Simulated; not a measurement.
NiCl₂: several calculations on one system

Part 1: Relaxation

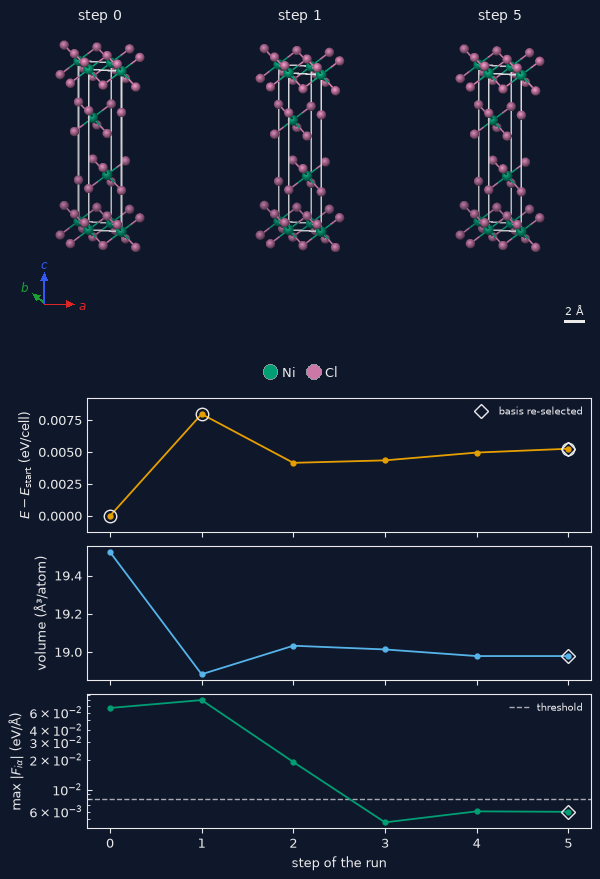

Frames of a relaxation of crystalline NiCl2 (set up in R-3m), marked on the history of the run. A ball-and-stick model of the conventional cell (3 times the calculation's cell), seen slightly off an axis. Lengths and directions refer to the drawn axes.

Case: relaxed at 1 GPa.

The calculation used DFT PBE+D3(BJ), scalar-relativistic, plane waves, PAW. (plane-wave cutoff 420 eV; k-point mesh 9 × 9 × 9; occupations gaussian; smearing width 0.02 eV; target pressure 1 GPa; collinear spin; cell and atoms relaxed; force threshold 0.008 eV/Å; at most 50 steps)

**What happens along the run?**

After 4 accepted moves (5 points after the start) the energy has risen by 5.3 meV per cell of the calculation. With the target pressure of 1 GPa, the enthalpy E + pV changes by −4.9 meV per cell of the calculation. The largest force component goes from 0.067 to 0.006 eV/Å. The pressure goes from 0.65 to 1.05 GPa. At 1 point the geometry stayed and the basis and grid were re-selected for the new cell (energy shift of 0.3 meV per cell of the calculation at most each time). The largest moves relative to the cell, 0.034 Å, are those of Cl atoms. Ni stays in place. The drawn cell changes as follows: a = b 3.441 → 3.435 Å (−0.2 %), c 17.136 → 16.719 Å (−2.4 %); the volume changes by −2.8 %. The space group stays R-3m (No. 166). Energy changes below include the shifts from bases selected anew. From step 0 to 1: Cl atoms move most (0.05 Å), volume −3.3 %, energy +8.0 meV per cell of the calculation. From step 1 to 5: volume +0.5 %, energy −2.7 meV per cell of the calculation.

```csv
step,"E − E(0), meV/atom","largest force component, eV/Å","pressure, GPa","volume, Å³/atom",note
0,0.00,0.0668,0.65,19.524,
1,2.66,0.0802,0.99,18.884,
2,1.39,0.0190,0.92,19.033,
3,1.45,0.0047,0.96,19.014,
4,1.66,0.0060,1.04,18.979,
5,1.75,0.0060,1.05,18.979,"same geometry, new basis"
```

Part 2: Relaxation

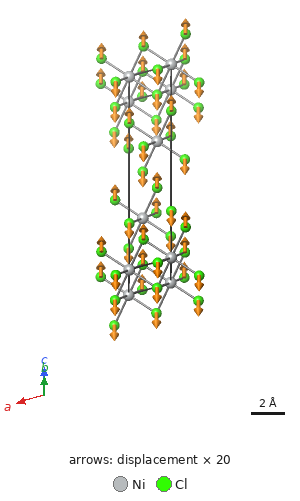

This is a relaxation of a crystal of NiCl₂ (set up in R-3m). The starting structure is drawn; orange arrows show the displacements (the part carried along by the change of the cell is left out), magnified 20 times.

The picture is a ball-and-stick view of the conventional cell (3 times the calculation's cell), seen from a free direction. Lengths and directions refer to the drawn axes.

Case: relaxed at 90 GPa.

Method: DFT PBE+D3(BJ), scalar-relativistic, plane waves, PAW. Settings: plane-wave cutoff 420 eV; k-point mesh 18 × 18 × 18; occupations gaussian; smearing width 0.1 eV; target pressure 90 GPa; collinear spin; cell and atoms relaxed; force threshold 0.008 eV/Å; at most 50 steps.

Q: Which element moves most?

A: Chlorine: up to 0.057 Å, against 0.000 Å for nickel.

Q: What did the optimiser do to the structure, and how much energy did it gain?

A: The largest moves relative to the cell, 0.057 Å, are those of Cl atoms. Ni stays in place. The drawn cell changes as follows: a = b 2.937 → 2.828 Å (−3.7 %), c 13.818 → 13.829 Å (+0.1 %); the volume changes by −7.2 %. Among the contacts that change: Cl–Ni 2.126 → 2.112 Å. Bond angles that change, for instance: Ni–Cl–Ni 87.4° → 84.0°, Cl–Ni–Cl 92.6° → 96.0°, Cl–Ni–Cl 87.4° → 84.0°. The space group stays R-3m (No. 166). Over 5 accepted moves (6 points after the start) the energy rises by 391 meV per atom. With the target pressure of 90 GPa, the enthalpy E + pV changes by −72.3 meV per atom. Largest force component: 0.92 eV/Å at the start, 0.00081 eV/Å at the end. The pressure goes from 70.67 to 90.00 GPa. At 1 point the geometry stayed and the basis and grid were re-selected for the new cell (energy shift of 0.3 meV per atom at most each time). The run took roughly 2.9 core-minutes on a shared host.

Part 3: A change

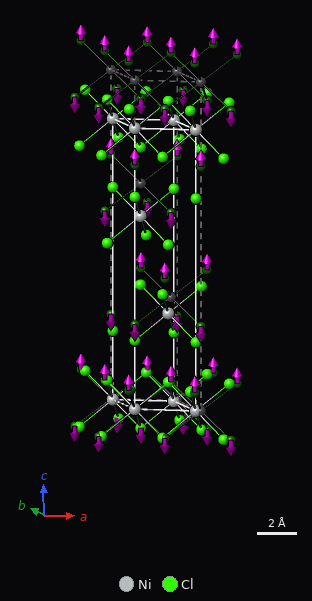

Solid NiCl₂ (set up in R-3m), drawn pale, and a changed version of it, drawn solid. The purple arrows show how the atoms are displaced (without the part that the change of the cell carries along), magnified 5 times. A ball-and-stick model of the conventional cell (3 times the calculation's cell), seen slightly off an axis. Lengths and directions refer to the drawn axes.

Theory: DFT PBE+D3(BJ), scalar-relativistic, plane waves, PAW. Set-up: plane-wave cutoff 420 eV; occupations gaussian; smearing width 0.02 eV; collinear spin. The k-mesh is chosen for each cell (9×9×9, 12×12×12).

What was done to the structure, and with what result?

Answer. The crystal is put under a hydrostatic pressure of 25 GPa. Cell and atoms are relaxed at that pressure. The energy rises by 283 meV per atom. (The two runs use different k-meshes.) The pressure goes from 0.0 to 25.0 GPa. The absolute magnetisation per cell goes from 2.06 to 2.05 μB (net moment 2.00 and 2.00 μB). The drawn cell changes as follows: a = b 3.452 → 3.185 Å (−7.7 %), c 17.191 → 14.681 Å (−14.6 %); the volume changes by −27.3 %. The largest moves relative to the cell, 0.18 Å, are those of Cl atoms. Ni stays in place. Near-neighbour distances before and after: Cl–Ni 2.385 → 2.254 Å. The space group stays R-3m (No. 166).
